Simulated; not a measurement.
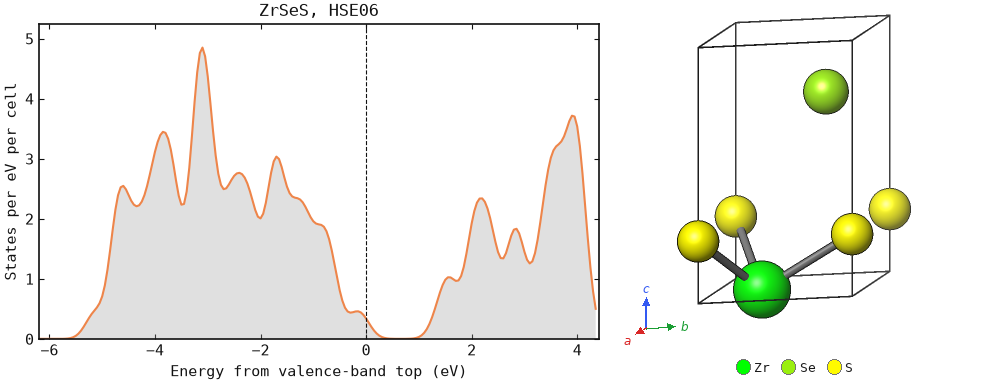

Density of states, beside the structure. Energies are counted from the top of the valence band. The curve is built from the levels of the k mesh with Gaussians 0.4 eV wide, which also blur the band edges.

System: ZrSeS, space group P3m1, 3 atoms in the cell.

```cif
data_structure
_symmetry_space_group_name_H-M 'P3m1'
_symmetry_Int_Tables_number 156
_cell_length_a 3.7308
_cell_length_b 3.7308
_cell_length_c 6.0270
_cell_angle_alpha 90.000
_cell_angle_beta 90.000
_cell_angle_gamma 120.000
_cell_volume 72.65
loop_
_atom_site_label
_atom_site_type_symbol
_atom_site_symmetry_multiplicity
_atom_site_Wyckoff_symbol
_atom_site_fract_x
_atom_site_fract_y
_atom_site_fract_z
_atom_site_occupancy
Zr1 Zr 1 c 0.66667 0.33333 0.01278 1
Se1 Se 1 b 0.33333 0.66667 0.74409 1
S1 S 1 a 0.00000 0.00000 0.24313 1
```

Computed with an electronic-structure code: DFT, HSE06, plane waves, PAW, no spin polarisation, 6×6×4 k mesh, 420 eV cutoff.

### Metal or insulator, going by the density of states?

There is a gap; over the k points computed it is 1.31 eV (indirect; the smallest direct gap is 2.04 eV).

### Where is the tallest peak of the filled states in the window?

Within the window shown, the tallest peak of the filled states lies 3.1 eV under the valence-band top, at about 4.8 states per eV and cell.

Timing: the HSE06 single point behind this (3 atoms in its input) took 40 s of wall time on 4 threads of AMD EPYC 9R45 (Zen 5). Command: `dft run input.yaml --threads 4 --pin off --max-ram 4608MiB --backend cpu --events-out ev --progress --plain --runs-dir out`. The host was shared, so the time is rough. The program was a development build.
